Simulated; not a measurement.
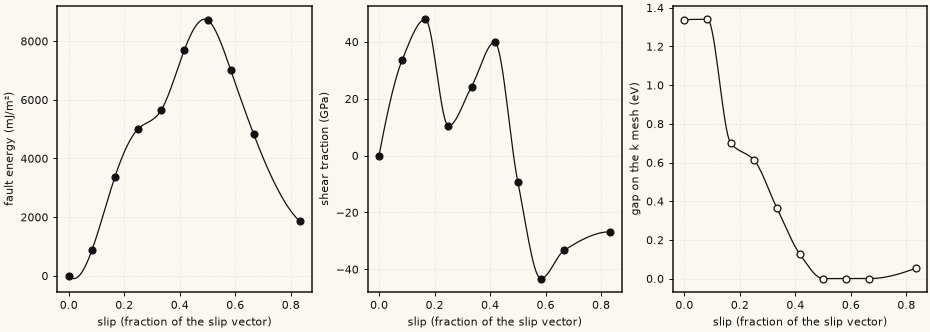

The picture above shows the fault energy, shear traction and gap on the k mesh against slip for SnO, space group Pmn2_1 (No. 31).

Cell as given: a = 3.316 Å, b = 5.705 Å, c = 11.682 Å, α = 90.00°, β = 90.00°, γ = 90.00°; 12 atoms.

Computed with an electronic-structure code: rigid slide of a crystal across a plane by tilting cell vector c, one fault a cell, unrelaxed, by plane-wave density functional theory with PAW datasets, free energies less that of the undisturbed cell; scalar-relativistic. Level: PBEsol, no spin polarisation.

wave cutoff 420 eV; k mesh 8×5×3; occupations Gaussian; smearing width 0.05 eV; k shift (0, 0, 0) (mesh steps); start relaxed; height of the cut 0 (fraction of cell vector c); slip vector (1, -1) (multiples of cell vectors a and b).

Give the values behind the plot as a table.

```tsv
slip (fraction of the slip vector)	fault energy (mJ/m²)	shear traction (GPa)	gap on the k mesh (eV)
0.0000	0.0	0.00	1.338
0.0833	866.4	33.60	1.340
0.1667	3382.4	47.90	0.701
0.2500	5006.4	10.41	0.614
0.3333	5650.2	24.24	0.365
0.4167	7701.4	39.85	0.125
0.5000	8714.7	-9.23	0.000
0.5833	7020.7	-43.27	0.000
0.6667	4820.1	-33.38	0.000
0.8333	1849.7	-26.81	0.053
```

Keep in mind: gap closes along the scan on a mesh chosen for the insulator; odd k mesh can miss points on the zone edge.

Cost: 10 of the runs behind this (PBEsol single point; inputs of 12 atoms) took 46 to 92 s of wall time each (median 79 s), on 2 threads of Intel Xeon at 2.5 GHz (Skylake/Cascade Lake). Launch command: `dft run input.yaml --threads 2 --pin off --max-ram 5120MiB --backend cpu --events-out ev --progress --plain --runs-dir out`. The hosts were shared, so the times are rough. The program was a development build.
